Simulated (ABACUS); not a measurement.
## A series of single points on ZrRuP

System: ZrRuP (9 atoms in the cell).
Method: Kohn-Sham DFT of a periodic cell, PBEsol, PseudoDojo NC SR 0.4.1 PBEsol standard, no spin polarisation (ABACUS 3.10.1).

The 7 runs differ only in the geometry, by an even scaling of the cell at fixed fractional positions. The structure derives from a Materials Project entry.

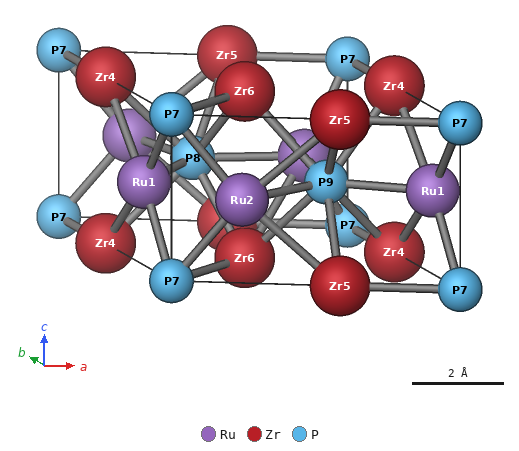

Figure 1. The structure of run 4 (ball-and-stick view of the cell of the calculation, seen slightly off an axis; atoms are numbered from 1 in the order of the input). An atom can appear more than once, as a periodic image.

### Input file of run 4
```
INPUT_PARAMETERS
suffix              ZrPRu
calculation         scf
basis_type          pw
pseudo_dir          ./
symmetry            1
dft_functional      pbesol
ecutwfc             84
pseudo_rcut         7
nspin               1
nbands              60
ks_solver           dav
smearing_method     fd
smearing_sigma      0.00367493
scf_thr             1e-08
scf_nmax            100
mixing_type         broyden
mixing_beta         0.7
cal_force           1
cal_stress          1
kpar                4
```

### File STRU of run 4
```
ATOMIC_SPECIES
Ru 101.0700 Ru.upf
Zr 91.2240 Zr.upf
P 30.9738 P.upf

LATTICE_CONSTANT
1.8897261246

LATTICE_VECTORS
6.4543810399 0.0000000000 0.0000000000
-3.2271905200 5.5896579463 0.0000000000
0.0000000000 0.0000000000 3.8010485500

ATOMIC_POSITIONS
Direct

Ru
0.0
3
0.0000000000 0.2443926900 0.5000000000 1 1 1
0.2443926900 0.0000000000 0.5000000000 1 1 1
0.7556073100 0.7556073100 0.5000000000 1 1 1

Zr
0.0
3
0.0000000000 0.5840747800 0.0000000000 1 1 1
0.5840747800 0.0000000000 0.0000000000 1 1 1
0.4159252200 0.4159252200 0.0000000000 1 1 1

P
0.0
3
0.0000000000 0.0000000000 0.0000000000 1 1 1
0.3333333333 0.6666666667 0.5000000000 1 1 1
0.6666666667 0.3333333333 0.5000000000 1 1 1
```

### File KPT of run 4
```
K_POINTS
0
Gamma
5 5 7 0 0 0
```

Command:
```bash
OMP_NUM_THREADS=1 mpirun -np 4 abacus > log
```

Run 5 differs from it as follows:
```diff
-6.4543810399 0.0000000000 0.0000000000
--3.2271905200 5.5896579463 0.0000000000
-0.0000000000 0.0000000000 3.8010485500
+6.4971265309 0.0000000000 0.0000000000
+-3.2485632655 5.6266766274 0.0000000000
+0.0000000000 0.0000000000 3.8262217906
```

### Results, with one run withheld

| run | volume per atom (Å³) | free energy per atom, from the lowest run given (meV) | pressure (GPa) |
| --- | --- | --- | --- |
| 1 | 14.323 | 18.82 | 10.36 |
| 2 | 14.628 | 4.43 | 4.82 |
| 3 | 14.932 | 0.00 | −0.13 |
| 4 | 15.237 | 4.48 | −4.55 |
| 5 | 15.542 | ? | ? |
| 6 | 15.847 | 36.46 | −12.04 |
| 7 | 16.151 | 62.36 | −15.19 |

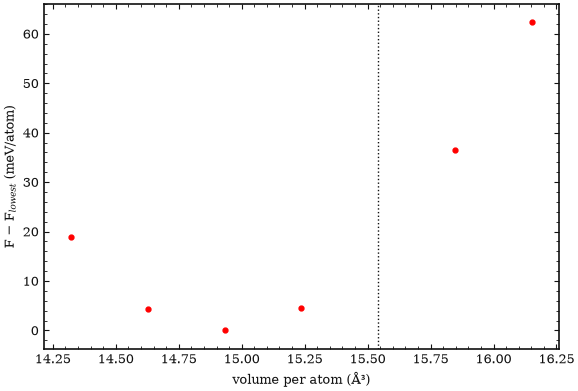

Figure 2. Free energy per atom of the runs given; the dotted line marks run 5.

What should run 5 give?

A cubic polynomial in V^(−2/3) (the Birch–Murnaghan form), fitted to the 6 runs given, misses them by at most 0.02 meV per atom. With x = V^(−2/3) − 0.16323 Å⁻², it reads F = 2.6264 − 3035.9 x + 8.775e+05 x² + 1.1353e+06 x³ (meV per atom). At run 5 it gives 16.90 meV per atom, and the run itself gives 16.91. The slope of the fit gives a pressure −dF/dV of −8.48 GPa there, and the run prints −8.51 GPa. The fit has its minimum at 14.926 Å³ per atom, where V d²F/dV² gives 229 GPa. Cell shape and fractional positions are held, so this is the stiffness under even scaling; the relaxed bulk modulus wasn't computed.

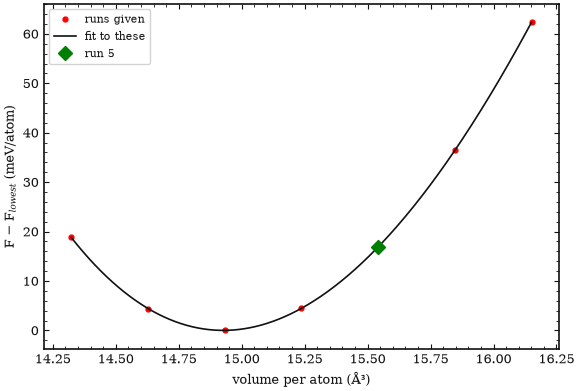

Figure 3. The fit and the withheld run.

### Some lines of the output (run 5)
```
[...]
 E_Fermi        1.3446044239         18.2942817210
 E_Fermi        1.2238210340         16.6509393942
 E_Fermi        1.3003844437         17.6926380252
 E_Fermi        1.2951164883         17.6209638148
 E_Fermi        1.2943002071         17.6098577385
 E_Fermi        1.2936817914         17.6014437616
 E_Fermi        1.2938507706         17.6037428416
 E_Fermi        1.2938757528         17.6040827427
 E_KS(sigma->0) -952.0357538275      -12953.1109517788
 E_Fermi        1.2938709623         17.6040175634
 final etot is -12953.139909 eV
 EFERMI = 17.604017563 eV
 TOTAL-PRESSURE: -85.059105 KBAR
 !FINAL_ETOT_IS -12953.1399092589654174 eV
```

Cost: 7 timed runs behind this (PBEsol equation of state; inputs of 9 atoms) took 71 to 87 s of wall time each (median 80 s), on 4 MPI ranks of Intel Xeon Platinum 8488C (Sapphire Rapids). The hosts were shared with other jobs, which can slow a run.
